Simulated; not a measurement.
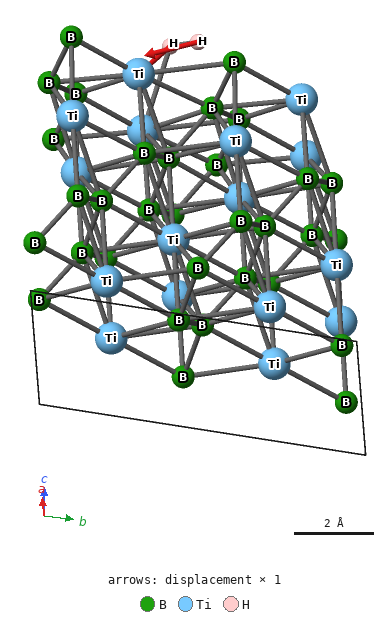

A constrained relaxation of a slab of composition Ti₈B₁₆H (cut from the P6/mmm phase). The starting structure is drawn; red arrows show the displacements, at their true length.

The picture is a ball-and-stick view of the cell of the calculation, outlined in the plane, without the vacuum (origin shifted), seen from a free direction.

Case: 1 H2 a cell, flat, over a hollow Ti-B-B site. The slab is the (1 0 1) face of TiB2 with H2 on it. 24 atoms are held fixed.

Computed with DFT PBE+D3(BJ), scalar-relativistic, plane waves, PAW. Settings: plane-wave cutoff 420 eV; k-point mesh 4 × 3 × 1; occupations gaussian; smearing width 0.1 eV; no spin polarisation; dipole correction; atoms relaxed in a fixed cell; force threshold 0.04 eV/Å; at most 100 steps.

Atoms of which element are displaced furthest, and by how much?

Hydrogen: up to 1.43 Å, against 0.03 Å for titanium.

What did the optimiser do to the structure, and how much energy did it gain?

The largest move is that of an H atom, 1.43 Å at 78° to the normal (−c side). By element the largest moves are H 1.43 Å, Ti 0.03 Å, B 0.02 Å. The lattice vectors keep their values. Near-neighbour distances that change, for instance: H–Ti 2.740 → 1.995 Å, H–Ti 2.410 → 1.989 Å, H–H 0.750 → 0.800 Å, B–Ti 2.316 → 2.347 Å. Among the angles between lasting bonds that change: Ti–H–H 108.3° → 78.8°. After 13 accepted moves (15 points after the start) the energy has fallen by 0.465 eV per cell of the calculation. The largest force component left free by the constraints goes from 0.59 to 0.016 eV/Å. The line search rejected the trial steps at points 8, 14 of the run, counted from 0. The forces were under the threshold at step 13 (counted from 0), but the run went on from there.

Limits of the set-up: the periodic images lie only 6.0 Å apart, so the values are limited by the cell's size.

Cost: the PBE+D3(BJ) relaxation behind this (50 atoms in its input) took 11 min (wall time) on 4 threads of Intel Xeon Platinum 8488C (Sapphire Rapids), with a peak memory of 5 GiB. The command was `dft run input.yaml --threads 4 --pin off --max-ram 12288MiB --backend cpu --events-out ev --progress --plain --runs-dir out`. The host was shared, so the time is rough. The program was a development build.
